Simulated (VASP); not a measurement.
**A series of single points on Te**

System: Te (Imma, 2 atoms in the cell).
Method: Kohn-Sham DFT of a periodic cell, PBE, VASP PAW PBE potentials, recommended, no spin polarisation (VASP 6.6.1).

The 7 runs differ only in the geometry, by an even scaling of the cell at fixed fractional positions. The structure derives from a Materials Project entry.

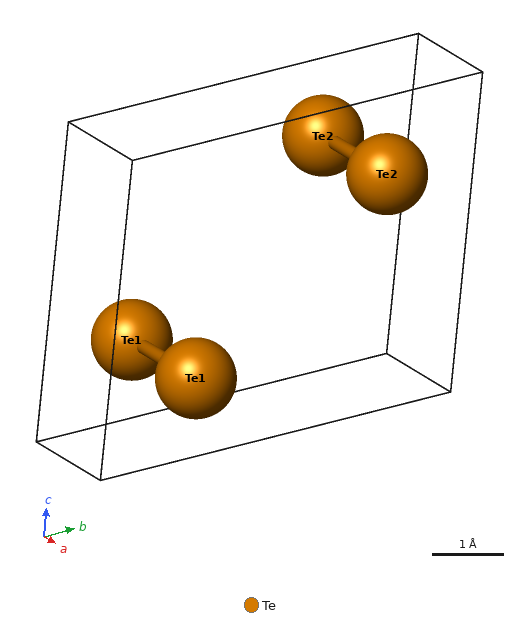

Figure 1. The structure of run 4 (ball-and-stick view of the reduced cell, seen slightly off an axis; atoms are numbered from 1 in the order of the input).

**INCAR of run 4**
```
SYSTEM = Te
PREC = Accurate
ENCUT = 520
EDIFF = 1E-7
ISMEAR = -1
SIGMA = 0.05
LREAL = .False.
LASPH = .True.
NELM = 80
ALGO = Normal
ISIF = 2
LWAVE = .False.
LCHARG = .False.
GGA = PE
NBANDS = 13
```

**KPOINTS of run 4**
```
Automatic mesh
0
Gamma
  10 10 10
  0 0 0
```

**POSCAR of run 4**
```
Te
1.0
   -2.9577914636      3.8759656627      1.5351528885
    2.9577914636     -3.8759656627      1.5351528885
    2.9577914636      3.8759656627     -1.5351528885
Te
2
Direct
    0.0009290200      0.7509290200      0.2500000000
    0.9990709800      0.2490709800      0.7500000000
```

Command:
```bash
cat potpaw_PBE.64/Te/POTCAR > POTCAR
mpirun -np 1 vasp_std > vasp.out
```

Lattice vectors (Å) and fractional positions of run 4:
```
  -2.957791    3.875966    1.535153
   2.957791   -3.875966    1.535153
   2.957791    3.875966   -1.535153
Te  0.000929  0.750929  0.250000
Te  0.999071  0.249071  0.750000
```

Run 6 has the same physical settings and fractional positions; its lattice vectors (Å) are:
```
  -2.996714    3.926971    1.555355
   2.996714   -3.926971    1.555355
   2.996714    3.926971   -1.555355
```

**Results, with one run withheld**

| run | volume per atom (Å³) | free energy per atom, from the lowest run given (meV) | pressure (GPa) |
| --- | --- | --- | --- |
| 1 | 33.087 | 29.23 | 3.85 |
| 2 | 33.791 | 15.00 | 2.65 |
| 3 | 34.495 | 5.74 | 1.58 |
| 4 | 35.199 | 0.90 | 0.63 |
| 5 | 35.903 | 0.00 | −0.21 |
| 6 | 36.607 | ? | ? |
| 7 | 37.311 | 8.30 | −1.63 |

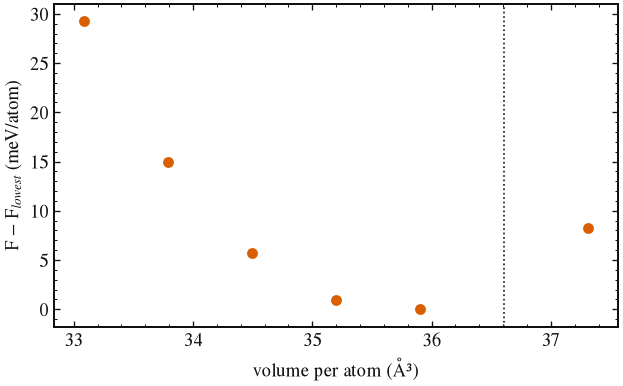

Figure 2. Free energy per atom of the runs given; the dotted line marks run 6.

What should run 6 give?

A cubic polynomial in V^(−2/3) (the Birch–Murnaghan form), fitted to the 6 runs given, misses them by under 0.01 meV per atom. With x = V^(−2/3) − 0.09360 Å⁻², it reads F = 2.3172 + 3483.5 x + 1.2534e+06 x² + 6.1806e+06 x³ (meV per atom). At run 6 it gives 2.59 meV per atom, and the run itself gives 2.60. The slope of the fit gives a pressure −dF/dV of −0.96 GPa there, and the run prints −0.96 GPa. The fit has its minimum at 35.722 Å³ per atom, where V d²F/dV² gives 41.6 GPa. Cell shape and fractional positions are held, so this is the stiffness under even scaling; the relaxed bulk modulus wasn't computed and can be far lower in a crystal of layers, chains or molecules like this one.

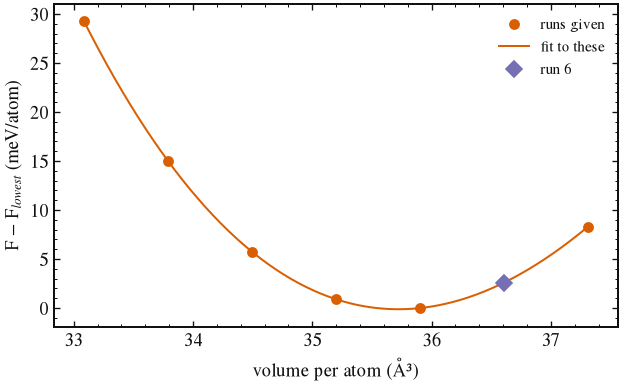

Figure 3. The fit and the withheld run.

**OSZICAR and lines of OUTCAR (run 6)**
```
N       E                     dE             d eps       ncg     rms          rms(c)
DAV:   1     0.463569172111E+02    0.46357E+02   -0.44432E+03  4446   0.734E+02
DAV:   2    -0.313422262663E+01   -0.49491E+02   -0.46923E+02  6109   0.111E+02
DAV:   3    -0.594952785360E+01   -0.28153E+01   -0.27973E+01  5661   0.295E+01
DAV:   4    -0.599632193332E+01   -0.46794E-01   -0.46789E-01  5543   0.452E+00
DAV:   5    -0.599730899676E+01   -0.98706E-03   -0.98705E-03  5790   0.631E-01    0.822E+00
DAV:   6    -0.598602907072E+01    0.11280E-01   -0.12688E-02  5186   0.555E-01    0.523E+00
DAV:   7    -0.598493630218E+01    0.10928E-02   -0.25380E-02  5256   0.783E-01    0.250E-01
DAV:   8    -0.598432047522E+01    0.61583E-03   -0.23712E-03  4886   0.250E-01    0.609E-02
DAV:   9    -0.598432990446E+01   -0.94292E-05   -0.44821E-05  5804   0.431E-02    0.299E-02
DAV:  10    -0.598433040809E+01   -0.50364E-06   -0.11605E-05  5071   0.188E-02    0.170E-02
DAV:  11    -0.598432988209E+01    0.52600E-06   -0.60945E-07  5481   0.417E-03    0.304E-03
DAV:  12    -0.598432982056E+01    0.61530E-07   -0.20097E-07  5132   0.261E-03
   1 F= -.59843298E+01 E0= -.59785985E+01  d E =-.114626E-01
[... from OUTCAR:]
  free energy    TOTEN  =        -5.98432982 eV
  energy without entropy =       -5.97286717  energy(sigma->0) =       -5.97859850
 E-fermi :   4.7234     XC(G=0):  -8.7177     alpha+bet : -9.7921
  free  energy   TOTEN  =        -5.9843298206 eV
  energy  without entropy=       -5.9728671711  energy(sigma->0) =       -5.97859850
```

Wall-clock times with 2 atoms in the input: PBE single point, 2.2 min; PBE equation of state (6 runs), 2.2 to 2.4 min each. They ran on one MPI rank of Intel Xeon Platinum 8259CL (Skylake/Cascade Lake). Each time covers all that its run computed. The hosts were shared, so the times are rough.
